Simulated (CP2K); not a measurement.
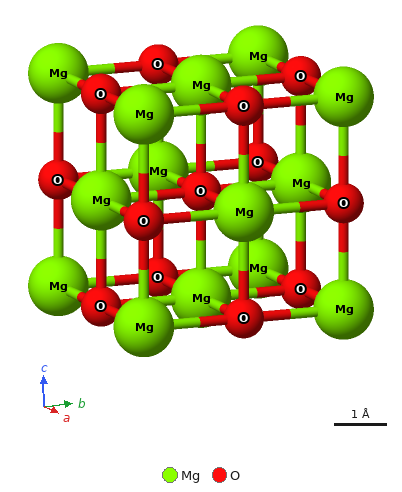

*The structure (ball-and-stick view of the cell 4 times as large as that of the calculation, set on its symmetry axes, seen slightly off an axis).*

Near neighbours in the crystal (not all of them lie inside the picture): Mg has 6 O at 2.10 Å; O has 6 Mg at 2.10 Å.

**Run report: MgO, single-point calculation**

The run: single-point calculation of MgO (2 atoms in the cell). Method and program: DFT, PBE, Gaussian and plane waves, basis SZV-MOLOPT-SR-GTH, GTH potentials (CP2K 2026.2).

The structure derives from an entry of the Crystallography Open Database. The geometry comes from this level: r2SCAN.

### Input file
```
&GLOBAL
 PROJECT run
 RUN_TYPE ENERGY_FORCE
 PRINT_LEVEL LOW
&END GLOBAL
&FORCE_EVAL
 METHOD QS
 STRESS_TENSOR ANALYTICAL
 &DFT
  BASIS_SET_FILE_NAME BASIS_MOLOPT
  POTENTIAL_FILE_NAME GTH_POTENTIALS
  &QS
   EXTRAPOLATION USE_GUESS
  &END QS
  &MGRID
   CUTOFF 700
   REL_CUTOFF 50
  &END MGRID
  &XC
   &XC_FUNCTIONAL PBE
   &END XC_FUNCTIONAL
  &END XC
  &KPOINTS
   SCHEME MONKHORST-PACK 7 7 7
   SYMMETRY F
   FULL_GRID F
  &END KPOINTS
  &SCF
   ADDED_MOS 8
   EPS_SCF 1e-6
   MAX_SCF 80
   &DIAGONALIZATION
   &END DIAGONALIZATION
   &MIXING
    METHOD BROYDEN_MIXING
    ALPHA 0.3
   &END MIXING
   &SMEAR
    METHOD FERMI_DIRAC
    ELECTRONIC_TEMPERATURE [K] 232
   &END SMEAR
   &PRINT
    &ITERATION_INFO
    &END ITERATION_INFO
   &END PRINT
  &END SCF
  &PRINT
   &BAND_STRUCTURE
    FILE_NAME bands.bs
    ADDED_MOS 6
    &KPOINT_SET
     UNITS B_VECTOR
     SPECIAL_POINT 0.00000000 0.00000000 0.00000000
     NPOINTS 0
    &END KPOINT_SET
    &KPOINT_SET
     UNITS B_VECTOR
     SPECIAL_POINT 0.50000000 0.00000000 0.50000000
     NPOINTS 0
    &END KPOINT_SET
    &KPOINT_SET
     UNITS B_VECTOR
     SPECIAL_POINT 0.62500000 0.25000000 0.62500000
     NPOINTS 0
    &END KPOINT_SET
    &KPOINT_SET
     UNITS B_VECTOR
     SPECIAL_POINT 0.37500000 0.37500000 0.75000000
     NPOINTS 0
    &END KPOINT_SET
    &KPOINT_SET
     UNITS B_VECTOR
     SPECIAL_POINT 0.50000000 0.50000000 0.50000000
     NPOINTS 0
    &END KPOINT_SET
    &KPOINT_SET
     UNITS B_VECTOR
     SPECIAL_POINT 0.50000000 0.25000000 0.75000000
     NPOINTS 0
    &END KPOINT_SET
    &KPOINT_SET
     UNITS B_VECTOR
     SPECIAL_POINT 0.25000000 0.00000000 0.00000000
     NPOINTS 0
    &END KPOINT_SET
    &KPOINT_SET
     UNITS B_VECTOR
     SPECIAL_POINT 0.00000000 0.25000000 0.00000000
     NPOINTS 0
    &END KPOINT_SET
    &KPOINT_SET
     UNITS B_VECTOR
     SPECIAL_POINT 0.00000000 0.00000000 0.25000000
     NPOINTS 0
    &END KPOINT_SET
    &KPOINT_SET
     UNITS B_VECTOR
     SPECIAL_POINT 0.25000000 0.25000000 0.00000000
     NPOINTS 0
    &END KPOINT_SET
    &KPOINT_SET
     UNITS B_VECTOR
     SPECIAL_POINT 0.25000000 0.00000000 0.25000000
     NPOINTS 0
    &END KPOINT_SET
    &KPOINT_SET
     UNITS B_VECTOR
     SPECIAL_POINT 0.00000000 0.25000000 0.25000000
     NPOINTS 0
    &END KPOINT_SET
    &KPOINT_SET
     UNITS B_VECTOR
     SPECIAL_POINT 0.25000000 0.25000000 0.25000000
     NPOINTS 0
    &END KPOINT_SET
   &END BAND_STRUCTURE
  &END PRINT
 &END DFT
 &SUBSYS
  &CELL
   A 2.97291453 0.00000000 0.00000000
   B 1.48645727 2.57461951 0.00000000
   C 1.48645727 0.85820650 2.42737455
  &END CELL
  &COORD
   SCALED
   Mg 0.00000000 -0.00000000 -0.00000000
   O 0.50000000 0.50000000 0.50000000
  &END COORD
  &KIND Mg
   BASIS_SET SZV-MOLOPT-SR-GTH
   POTENTIAL GTH-PBE
  &END KIND
  &KIND O
   BASIS_SET SZV-MOLOPT-SR-GTH
   POTENTIAL GTH-PBE
  &END KIND
 &END SUBSYS
 &PRINT
  &STRESS_TENSOR
  &END STRESS_TENSOR
  &FORCES
  &END FORCES
 &END PRINT
&END FORCE_EVAL
```

Run on 2 threads of Arm Neoverse V1, 24 GiB of memory available, shared host.

Run as:
```bash
cp2k.psmp -i run.inp
```

### Log
```
f18r4d

 CP2K| version string:                                       CP2K version 2026.2
 CP2K|            -lib tblite libvori libbqb
 CP2K| Input file name                                                   run.inp

 GLOBAL| Force Environment number                                              1
 GLOBAL| Cholesky decomposition library                                ScaLAPACK
 GLOBAL| Direct generalized diagonalization requested                          F
 GLOBAL| Matrix multiplication library                                 ScaLAPACK

 GENERATE|  Preliminary Number of Bonds generated:                             0
 GENERATE|  Achieved consistency in connectivity generation.

 *******************************************************************************
 *******************************************************************************
 **                                                                           **
 **     #####                         ##              ##                      **
 **    ##   ##            ##          ##              ##                      **
 **   ##     ##                       ##            ######                    **
 **   ##     ##  ##   ##  ##   #####  ##  ##   ####   ##    #####    #####    **
 **   ##     ##  ##   ##  ##  ##      ## ##   ##      ##   ##   ##  ##   ##   **
 **   ##  ## ##  ##   ##  ##  ##      ####     ###    ##   ######   ######    **
 **    ##  ###   ##   ##  ##  ##      ## ##      ##   ##   ##       ##        **
 **     #######   #####   ##   #####  ##  ##  ####    ##    #####   ##        **
 **           ##                                                    ##        **
 **                                                                           **
 **                                                ... make the atoms dance   **
 **                                                                           **
 **                      J. Chem. Phys. 152, 194103 (2020)                    **
 **                                                                           **
 *******************************************************************************

 *** available. The full set of unoccupied MOs will be used. Use           ***
 *** 'ADDED_MOS -1' to always use all available MOs and to get rid of this ***
 *** warning.                                                              ***

 TOTAL NUMBERS AND MAXIMUM NUMBERS

  Total number of            - Atomic kinds:                                   2
                             - Atoms:                                          2
                             - Shell sets:                                     2
                             - Shells:                                         5
                             - Primitive Cartesian functions:                 12
                             - Cartesian basis functions:                      9
                             - Spherical basis functions:                      9

  Maximum angular momentum of- Orbital basis functions:                        1
                             - Local part of the GTH pseudopotential:          2
                             - Non-local part of the GTH pseudopotential:      1

 SCF PARAMETERS         Density guess:                                    ATOMIC
                        --------------------------------------------------------
                        max_scf:                                              80
                        max_scf_history:                                       0
                        max_diis:                                              4
                        --------------------------------------------------------
                        eps_scf:                                        1.00E-06
                        eps_scf_history:                                0.00E+00
                        eps_diis:                                       1.00E-01
                        eps_eigval:                                     1.00E-05
                        --------------------------------------------------------
                        level_shift [a.u.]:                             0.000000
                        added MOs                                         1    0
                        --------------------------------------------------------
                        Mixing method:                            BROYDEN_MIXING
                                                charge density mixing in g-space
                        --------------------------------------------------------
                        Smear method:                                FERMI_DIRAC
                        Electronic temperature [K]:                        232.0
                        Electronic temperature [a.u.]:                  7.35E-04
                        Accuracy threshold:                             1.00E-10
                        --------------------------------------------------------
                        No outer SCF

 Extrapolation method: initial_guess

 Number of electrons:                                                         16
 Number of occupied orbitals:                                                  8
 Number of molecular orbitals:                                                 9

 Number of orbital functions:                                                  9
 Number of independent orbital functions:                                      9

 SCF WAVEFUNCTION OPTIMIZATION

  ------------------------------------------------------------------------------
     1 NoMix/Diag. 0.30E+00    0.5     1.90048014       -79.6899907778 -7.97E+01
     2 Broy./Diag. 0.30E+00    0.6     0.23963510       -77.2827216372  2.41E+00
     3 Broy./Diag. 0.30E+00    0.6     0.59386666       -78.7400776152 -1.46E+00
     4 Broy./Diag. 0.30E+00    0.6     0.02442507       -79.2263763071 -4.86E-01
     5 Broy./Diag. 0.30E+00    0.6     0.00599700       -79.2380361332 -1.17E-02
     6 Broy./Diag. 0.30E+00    0.6     0.00039489       -79.2415579701 -3.52E-03
     7 Broy./Diag. 0.30E+00    0.6     0.00006385       -79.2404112466  1.15E-03
     8 Broy./Diag. 0.30E+00    0.6     0.00000485       -79.2403680647  4.32E-05
     9 Broy./Diag. 0.30E+00    0.6     0.00000062       -79.2403618524  6.21E-06

  *** SCF run converged in     9 steps ***

  Electronic density on regular grids:        -15.9999999637        0.0000000363
  Core density on regular grids:               15.9999999998       -0.0000000002
  Total charge density on r-space grids:        0.0000000361
  Total charge density g-space grids:           0.0000000361

  Overlap energy of the core charge distribution:               0.00000000000000
  Self energy of the core charge distribution:               -187.87291228687351
  Core Hamiltonian energy:                                     57.09433762598810
  Hartree energy:                                              64.08700434308564
  Exchange-correlation energy:                                -12.54879153460475
  Electronic entropic energy:                                  -0.00000000000000
  Fermi energy:                                                 0.48799820137489

  Total energy:                                               -79.24036185240453
  Total energy (extrapolated to T->0):                        -79.24036185240453

 KPOINTS| Band Structure Calculation
 KPOINTS| Number of k-point sets                                              13
 KPOINTS| Number of added MOs/bands                                            6
 KPOINTS| Number of k-points in set    1                                       1
 KPOINTS| In units of b-vector [2pi/Bohr]
 KPOINTS| Special point     1 not specifi     0.000000     0.000000     0.000000
 KPOINTS| Time for k-point line                                            0.002
 KPOINTS| Number of k-points in set    2                                       1
 KPOINTS| In units of b-vector [2pi/Bohr]
 KPOINTS| Special point     1 not specifi     0.500000     0.000000     0.500000
 KPOINTS| Time for k-point line                                            0.002
 KPOINTS| Number of k-points in set    3                                       1
 KPOINTS| In units of b-vector [2pi/Bohr]
 KPOINTS| Special point     1 not specifi     0.625000     0.250000     0.625000
 KPOINTS| Time for k-point line                                            0.002
 KPOINTS| Number of k-points in set    4                                       1
 KPOINTS| In units of b-vector [2pi/Bohr]
 KPOINTS| Special point     1 not specifi     0.375000     0.375000     0.750000
 KPOINTS| Time for k-point line                                            0.002
 KPOINTS| Number of k-points in set    5                                       1
 KPOINTS| In units of b-vector [2pi/Bohr]
 KPOINTS| Special point     1 not specifi     0.500000     0.500000     0.500000
 KPOINTS| Time for k-point line                                            0.002
 KPOINTS| Number of k-points in set    6                                       1
 KPOINTS| In units of b-vector [2pi/Bohr]
 KPOINTS| Special point     1 not specifi     0.500000     0.250000     0.750000
 KPOINTS| Time for k-point line                                            0.002
 KPOINTS| Number of k-points in set    7                                       1
 KPOINTS| In units of b-vector [2pi/Bohr]
 KPOINTS| Special point     1 not specifi     0.250000     0.000000     0.000000
 KPOINTS| Time for k-point line                                            0.002
 KPOINTS| Number of k-points in set    8                                       1
 KPOINTS| In units of b-vector [2pi/Bohr]
 KPOINTS| Special point     1 not specifi     0.000000     0.250000     0.000000
 KPOINTS| Time for k-point line                                            0.002
 KPOINTS| Number of k-points in set    9                                       1
 KPOINTS| In units of b-vector [2pi/Bohr]
 KPOINTS| Special point     1 not specifi     0.000000     0.000000     0.250000
 KPOINTS| Time for k-point line                                            0.002
 KPOINTS| Number of k-points in set   10                                       1
 KPOINTS| In units of b-vector [2pi/Bohr]
 KPOINTS| Special point     1 not specifi     0.250000     0.250000     0.000000
 KPOINTS| Time for k-point line                                            0.002
 KPOINTS| Number of k-points in set   11                                       1
 KPOINTS| In units of b-vector [2pi/Bohr]
 KPOINTS| Special point     1 not specifi     0.250000     0.000000     0.250000
 KPOINTS| Time for k-point line                                            0.002
 KPOINTS| Number of k-points in set   12                                       1
 KPOINTS| In units of b-vector [2pi/Bohr]
 KPOINTS| Special point     1 not specifi     0.000000     0.250000     0.250000
 KPOINTS| Time for k-point line                                            0.002
 KPOINTS| Number of k-points in set   13                                       1
 KPOINTS| In units of b-vector [2pi/Bohr]
 KPOINTS| Special point     1 not specifi     0.250000     0.250000     0.250000
 KPOINTS| Time for k-point line                                            0.002

 ENERGY| Total FORCE_EVAL ( QS ) energy [hartree]            -79.240362005930294

 FORCES| Atomic forces [hartree/bohr]
 FORCES|   Atom     x               y               z               |f|
 FORCES|      1  2.44131337E-14  2.40407578E-15  5.45827055E-15   2.51311240E-14
 FORCES|      2 -1.39567701E-14  1.54288003E-14  9.54100484E-15   2.28882084E-14
 FORCES| Sum     1.04563636E-14  1.78328761E-14  1.49992754E-14
 FORCES| Total atomic force                                       2.55406592E-14

 STRESS| Analytical stress tensor [bar]
 STRESS|                        x                   y                   z
 STRESS|      x        2.23907003461E+05   4.97943093923E+03   3.52098938473E+03
 STRESS|      y        4.97943093923E+03   2.18157243076E+05   2.03284770483E+03
 STRESS|      z        3.52098938473E+03   2.03284770483E+03   2.16719807992E+05
 STRESS| 1/3 Trace                                             2.19594684843E+05
 STRESS| Determinant                                           1.05771661913E+16

 STRESS| Eigenvectors and eigenvalues of the analytical stress tensor [bar]
 STRESS|                        1                   2                   3
 STRESS| Eigenvalues   2.15282365286E+05   2.15282373600E+05   2.28219315643E+05
 STRESS|      x           0.146792322517     -0.558377284514      0.816496676165
 STRESS|      y          -0.727878777671      0.497966291380      0.471404346252
 STRESS|      z           0.669809300522      0.663509141451      0.333333346885
```

### Summary

- outcome: converged
- space group (tolerance 0.01 Å): Fm-3m (225)
- electrons treated: 16
- free energy: −2156.2401 eV
- band gap: 2.15 eV
- pressure: 21.96 GPa
- largest force (length of the vector): under 0.001 eV/Å
- wall time: 7 s (CPU time 12 s)
- peak memory: 0.21 GiB

### Notes

The cell is under a pressure of 22 GPa at this level, so it is not at its volume of zero pressure.
